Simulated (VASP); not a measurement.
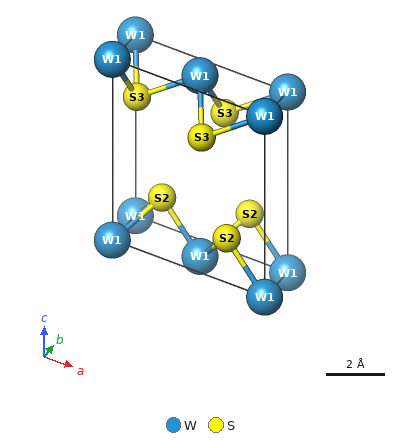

Fig. 1: The input geometry (ball-and-stick view of the cell 2 times as large as that of the calculation, set on its symmetry axes, seen slightly off an axis; atoms are numbered from 1 in the order of the input).

# Band-structure calculation, with input and output: WS2 (part 1 of 2)

The run: band-structure calculation of WS2 (Cm, 3 atoms in the cell). Method and program: DFT, PBE, plane waves, PAW (VASP 6.6.1).

The structure derives from an entry of the Crystallography Open Database. The geometry comes from this level: r2scan-rvv10 (a point of a series of strains). It belongs to a series of runs on one base structure; here: uniaxial_y strain +3.8%.

OSZICAR
```
N       E                     dE             d eps       ncg     rms          rms(c)
DAV:   1     0.198980999313E+03    0.19898E+03   -0.12951E+04 11280   0.128E+03
DAV:   2    -0.144993047126E+02   -0.21348E+03   -0.20676E+03 13272   0.339E+02
DAV:   3    -0.248894881473E+02   -0.10390E+02   -0.10275E+02 14164   0.704E+01
DAV:   4    -0.250440268262E+02   -0.15454E+00   -0.15442E+00 13744   0.931E+00
DAV:   5    -0.250468275881E+02   -0.28008E-02   -0.28006E-02 14216   0.131E+00    0.255E+01
DAV:   6    -0.237855688190E+02    0.12613E+01   -0.70518E+00 12400   0.176E+01    0.104E+01
DAV:   7    -0.236496965622E+02    0.13587E+00   -0.13614E+00 11936   0.668E+00    0.558E+00
DAV:   8    -0.236067696858E+02    0.42927E-01   -0.23359E-01 13252   0.326E+00    0.111E+00
DAV:   9    -0.236061599844E+02    0.60970E-03   -0.94374E-03 14436   0.700E-01    0.497E-01
DAV:  10    -0.236060186652E+02    0.14132E-03   -0.34557E-03 13380   0.397E-01    0.886E-02
DAV:  11    -0.236059859769E+02    0.32688E-04   -0.51567E-04 12800   0.144E-01    0.479E-02
DAV:  12    -0.236060077918E+02   -0.21815E-04   -0.71938E-05 12888   0.630E-02    0.128E-02
DAV:  13    -0.236060110645E+02   -0.32726E-05   -0.15454E-05 13360   0.282E-02    0.564E-03
DAV:  14    -0.236060111068E+02   -0.42292E-07   -0.14906E-06 13768   0.730E-03    0.195E-03
DAV:  15    -0.236060111814E+02   -0.74602E-07   -0.24072E-07 13520   0.328E-03
   1 F= -.23606011E+02 E0= -.23606011E+02  d E =-.396126E-11
       N       E                     dE             ncg
DAV:   1     0.105165642492E+05   -0.92387E+04      400
DAV:   2     0.841697824436E+04   -0.20996E+04      468
DAV:   3     0.831821307287E+04   -0.98765E+02      500
DAV:   4     0.831674971023E+04   -0.14634E+01      496
DAV:   5     0.831672402532E+04   -0.25685E-01      492
DAV:   6     0.831672327354E+04   -0.75179E-03      520
DAV:   7     0.831672324318E+04   -0.30352E-04      488
DAV:   8     0.831672324161E+04   -0.15734E-05      480
DAV:   9     0.831672324153E+04   -0.81989E-07      332
```

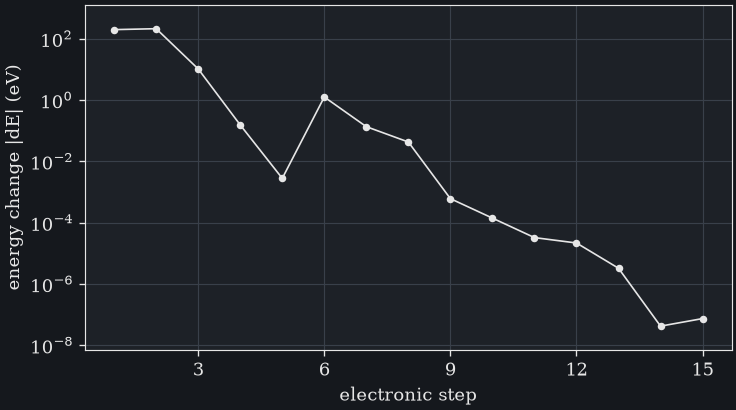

Fig. 2: Convergence of the self-consistent field: energy change |dE| against the electronic step. It takes 15 electronic steps. The density is held fixed in the first few steps, and dE rises again when its update begins.

Parts of OUTCAR
```
k-points           NKPTS =    282   k-points in BZ     NKDIM =    282   number of bands    NBANDS=     20

   NELECT =      26.0000    total number of electrons

   dimension x,y,z NGX =    48 NGY =   48 NGZ =   48
   dimension x,y,z NGXF=    96 NGYF=   96 NGZF=   96

  energy-cutoff  :      520.00
  volume of cell :       56.42
      direct lattice vectors                 reciprocal lattice vectors
     1.585886713  0.950680065  6.237475979     0.315281032  0.175313097  0.053440420
    -1.585886713  0.950680065  6.237475979    -0.315281032  0.175313097  0.053440420
     0.000000000 -1.901360130  6.237475979     0.000000000 -0.350626195  0.053440420

 k-points in reciprocal lattice and weights: KPOINTS created by Atomic Simulation Env
   0.00000000  0.00000000  0.00000000       0.001
   0.10000000 -0.00000000  0.00000000       0.004
   0.20000000 -0.00000000  0.00000000       0.004
   0.30000000 -0.00000000 -0.00000000       0.004
   0.40000000 -0.00000000 -0.00000000       0.004
   0.50000000 -0.00000000  0.00000000       0.002
   0.10000000  0.10000000  0.00000000       0.002
   0.20000000  0.10000000 -0.00000000       0.004
   0.30000000  0.10000000 -0.00000000       0.004
   0.40000000  0.10000000 -0.00000000       0.004
   0.50000000  0.10000000  0.00000000       0.004
  -0.40000000  0.10000000  0.00000000       0.004
  -0.30000000  0.10000000  0.00000000       0.004
  -0.20000000  0.10000000  0.00000000       0.004
  -0.10000000  0.10000000  0.00000000       0.002
   0.20000000  0.20000000  0.00000000       0.002
   0.30000000  0.20000000 -0.00000000       0.004
   0.40000000  0.20000000  0.00000000       0.004
   0.50000000  0.20000000  0.00000000       0.004
  -0.40000000  0.20000000  0.00000000       0.004
  -0.30000000  0.20000000  0.00000000       0.004
  -0.20000000  0.20000000  0.00000000       0.002
   0.30000000  0.30000000 -0.00000000       0.002
   0.40000000  0.30000000  0.00000000       0.004
   0.50000000  0.30000000 -0.00000000       0.004
  -0.40000000  0.30000000 -0.00000000       0.004
  -0.30000000  0.30000000  0.00000000       0.002
   0.40000000  0.40000000 -0.00000000       0.002
   0.50000000  0.40000000  0.00000000       0.004
  -0.40000000  0.40000000  0.00000000       0.002
   0.50000000  0.50000000  0.00000000       0.001
   0.00000000  0.00000000  0.10000000       0.002
   0.10000000 -0.00000000  0.10000000       0.004
   0.20000000 -0.00000000  0.10000000       0.004
   0.30000000 -0.00000000  0.10000000       0.004
   0.40000000 -0.00000000  0.10000000       0.004
   0.50000000 -0.00000000  0.10000000       0.004
  -0.40000000  0.00000000  0.10000000       0.004
  -0.30000000  0.00000000  0.10000000       0.004
  -0.20000000  0.00000000  0.10000000       0.004
  -0.10000000  0.00000000  0.10000000       0.004
   0.10000000  0.10000000  0.10000000       0.002
   0.20000000  0.10000000  0.10000000       0.004
   0.30000000  0.10000000  0.10000000       0.004
   0.40000000  0.10000000  0.10000000       0.004
   0.50000000  0.10000000  0.10000000       0.004
  -0.40000000  0.10000000  0.10000000       0.004
  -0.30000000  0.10000000  0.10000000       0.004
  -0.20000000  0.10000000  0.10000000       0.004
  -0.10000000  0.10000000  0.10000000       0.004
   0.20000000  0.20000000  0.10000000       0.002
   0.30000000  0.20000000  0.10000000       0.004
   0.40000000  0.20000000  0.10000000       0.004
   0.50000000  0.20000000  0.10000000       0.004
  -0.40000000  0.20000000  0.10000000       0.004
  -0.30000000  0.20000000  0.10000000       0.004
  -0.20000000  0.20000000  0.10000000       0.004
  -0.10000000  0.20000000  0.10000000       0.004
   0.30000000  0.30000000  0.10000000       0.002
   0.40000000  0.30000000  0.10000000       0.004
   0.50000000  0.30000000  0.10000000       0.004
  -0.40000000  0.30000000  0.10000000       0.004
  -0.30000000  0.30000000  0.10000000       0.004
  -0.20000000  0.30000000  0.10000000       0.004
  -0.10000000  0.30000000  0.10000000       0.004
   0.40000000  0.40000000  0.10000000       0.002
   0.50000000  0.40000000  0.10000000       0.004
  -0.40000000  0.40000000  0.10000000       0.004
  -0.30000000  0.40000000  0.10000000       0.004
  -0.20000000  0.40000000  0.10000000       0.004
  -0.10000000  0.40000000  0.10000000       0.004
   0.50000000  0.50000000  0.10000000       0.002
  -0.40000000  0.50000000  0.10000000       0.004
  -0.30000000  0.50000000  0.10000000       0.004
  -0.20000000  0.50000000  0.10000000       0.004
  -0.10000000  0.50000000  0.10000000       0.004
  -0.40000000 -0.40000000  0.10000000       0.002
  -0.30000000 -0.40000000  0.10000000       0.004
  -0.20000000 -0.40000000  0.10000000       0.004
  -0.10000000 -0.40000000  0.10000000       0.004
  -0.30000000 -0.30000000  0.10000000       0.002
  -0.20000000 -0.30000000  0.10000000       0.004
  -0.10000000 -0.30000000  0.10000000       0.004
  -0.20000000 -0.20000000  0.10000000       0.002
  -0.10000000 -0.20000000  0.10000000       0.004
  -0.10000000 -0.10000000  0.10000000       0.002
   0.00000000  0.00000000  0.20000000       0.002
   0.10000000 -0.00000000  0.20000000       0.004
   0.20000000 -0.00000000  0.20000000       0.004
   0.30000000 -0.00000000  0.20000000       0.004
   0.40000000  0.00000000  0.20000000       0.004
   0.50000000 -0.00000000  0.20000000       0.004
  -0.40000000  0.00000000  0.20000000       0.004
  -0.30000000  0.00000000  0.20000000       0.004
  -0.20000000  0.00000000  0.20000000       0.004
  -0.10000000  0.00000000  0.20000000       0.004
   0.10000000  0.10000000  0.20000000       0.002
   0.20000000  0.10000000  0.20000000       0.004
   0.30000000  0.10000000  0.20000000       0.004
   0.40000000  0.10000000  0.20000000       0.004
   0.50000000  0.10000000  0.20000000       0.004
  -0.40000000  0.10000000  0.20000000       0.004
  -0.30000000  0.10000000  0.20000000       0.004
  -0.20000000  0.10000000  0.20000000       0.004
  -0.10000000  0.10000000  0.20000000       0.004
   0.20000000  0.20000000  0.20000000       0.002
   0.30000000  0.20000000  0.20000000       0.004
   0.40000000  0.20000000  0.20000000       0.004
   0.50000000  0.20000000  0.20000000       0.004
  -0.40000000  0.20000000  0.20000000       0.004
  -0.30000000  0.20000000  0.20000000       0.004
  -0.20000000  0.20000000  0.20000000       0.004
  -0.10000000  0.20000000  0.20000000       0.004
   0.30000000  0.30000000  0.20000000       0.002
   0.40000000  0.30000000  0.20000000       0.004
   0.50000000  0.30000000  0.20000000       0.004
  -0.40000000  0.30000000  0.20000000       0.004
  -0.30000000  0.30000000  0.20000000       0.004
  -0.20000000  0.30000000  0.20000000       0.004
  -0.10000000  0.30000000  0.20000000       0.004
   0.40000000  0.40000000  0.20000000       0.002
   0.50000000  0.40000000  0.20000000       0.004
  -0.40000000  0.40000000  0.20000000       0.004
  -0.30000000  0.40000000  0.20000000       0.004
  -0.20000000  0.40000000  0.20000000       0.004
  -0.10000000  0.40000000  0.20000000       0.004
   0.50000000  0.50000000  0.20000000       0.002
  -0.40000000  0.50000000  0.20000000       0.004
  -0.30000000  0.50000000  0.20000000       0.004
  -0.20000000  0.50000000  0.20000000       0.004
  -0.10000000  0.50000000  0.20000000       0.004
  -0.40000000 -0.40000000  0.20000000       0.002
  -0.30000000 -0.40000000  0.20000000       0.004
  -0.20000000 -0.40000000  0.20000000       0.004
  -0.10000000 -0.40000000  0.20000000       0.004
  -0.30000000 -0.30000000  0.20000000       0.002
  -0.20000000 -0.30000000  0.20000000       0.004
  -0.10000000 -0.30000000  0.20000000       0.004
  -0.20000000 -0.20000000  0.20000000       0.002
  -0.10000000 -0.20000000  0.20000000       0.004
  -0.10000000 -0.10000000  0.20000000       0.002
  -0.00000000 -0.00000000  0.30000000       0.002
   0.10000000 -0.00000000  0.30000000       0.004
   0.20000000 -0.00000000  0.30000000       0.004
   0.30000000 -0.00000000  0.30000000       0.004
   0.40000000 -0.00000000  0.30000000       0.004
   0.50000000 -0.00000000  0.30000000       0.004
  -0.40000000 -0.00000000  0.30000000       0.004
  -0.30000000  0.00000000  0.30000000       0.004
  -0.20000000 -0.00000000  0.30000000       0.004
  -0.10000000  0.00000000  0.30000000       0.004
   0.10000000  0.10000000  0.30000000       0.002
   0.20000000  0.10000000  0.30000000       0.004
   0.30000000  0.10000000  0.30000000       0.004
   0.40000000  0.10000000  0.30000000       0.004
   0.50000000  0.10000000  0.30000000       0.004
  -0.40000000  0.10000000  0.30000000       0.004
  -0.30000000  0.10000000  0.30000000       0.004
  -0.20000000  0.10000000  0.30000000       0.004
  -0.10000000  0.10000000  0.30000000       0.004
   0.20000000  0.20000000  0.30000000       0.002
   0.30000000  0.20000000  0.30000000       0.004
   0.40000000  0.20000000  0.30000000       0.004
   0.50000000  0.20000000  0.30000000       0.004
  -0.40000000  0.20000000  0.30000000       0.004
  -0.30000000  0.20000000  0.30000000       0.004
  -0.20000000  0.20000000  0.30000000       0.004
  -0.10000000  0.20000000  0.30000000       0.004
   0.30000000  0.30000000  0.30000000       0.002
   0.40000000  0.30000000  0.30000000       0.004
   0.50000000  0.30000000  0.30000000       0.004
  -0.40000000  0.30000000  0.30000000       0.004
  -0.30000000  0.30000000  0.30000000       0.004
  -0.20000000  0.30000000  0.30000000       0.004
  -0.10000000  0.30000000  0.30000000       0.004
   0.40000000  0.40000000  0.30000000       0.002
   0.50000000  0.40000000  0.30000000       0.004
  -0.40000000  0.40000000  0.30000000       0.004
  -0.30000000  0.40000000  0.30000000       0.004
  -0.20000000  0.40000000  0.30000000       0.004
  -0.10000000  0.40000000  0.30000000       0.004
   0.50000000  0.50000000  0.30000000       0.002
  -0.40000000  0.50000000  0.30000000       0.004
  -0.30000000  0.50000000  0.30000000       0.004
  -0.20000000  0.50000000  0.30000000       0.004
  -0.10000000  0.50000000  0.30000000       0.004
  -0.40000000 -0.40000000  0.30000000       0.002
  -0.30000000 -0.40000000  0.30000000       0.004
  -0.20000000 -0.40000000  0.30000000       0.004
  -0.10000000 -0.40000000  0.30000000       0.004
  -0.30000000 -0.30000000  0.30000000       0.002
  -0.20000000 -0.30000000  0.30000000       0.004
  -0.10000000 -0.30000000  0.30000000       0.004
  -0.20000000 -0.20000000  0.30000000       0.002
  -0.10000000 -0.20000000  0.30000000       0.004
  -0.10000000 -0.10000000  0.30000000       0.002
  -0.00000000 -0.00000000  0.40000000       0.002
   0.10000000 -0.00000000  0.40000000       0.004
   0.20000000 -0.00000000  0.40000000       0.004
   0.30000000  0.00000000  0.40000000       0.004
   0.40000000 -0.00000000  0.40000000       0.004
   0.50000000 -0.00000000  0.40000000       0.004
  -0.40000000  0.00000000  0.40000000       0.004
  -0.30000000  0.00000000  0.40000000       0.004
  -0.20000000  0.00000000  0.40000000       0.004
  -0.10000000  0.00000000  0.40000000       0.004
   0.10000000  0.10000000  0.40000000       0.002
   0.20000000  0.10000000  0.40000000       0.004
   0.30000000  0.10000000  0.40000000       0.004
   0.40000000  0.10000000  0.40000000       0.004
   0.50000000  0.10000000  0.40000000       0.004
  -0.40000000  0.10000000  0.40000000       0.004
  -0.30000000  0.10000000  0.40000000       0.004
  -0.20000000  0.10000000  0.40000000       0.004
  -0.10000000  0.10000000  0.40000000       0.004
   0.20000000  0.20000000  0.40000000       0.002
   0.30000000  0.20000000  0.40000000       0.004
   0.40000000  0.20000000  0.40000000       0.004
   0.50000000  0.20000000  0.40000000       0.004
  -0.40000000  0.20000000  0.40000000       0.004
```

Run time: the PBE single point behind this (3 atoms in its input) took 17 min on one MPI rank of Intel Xeon Platinum 8488C. The command was `mpirun -np 1 vasp_std`. The host was shared with other jobs.
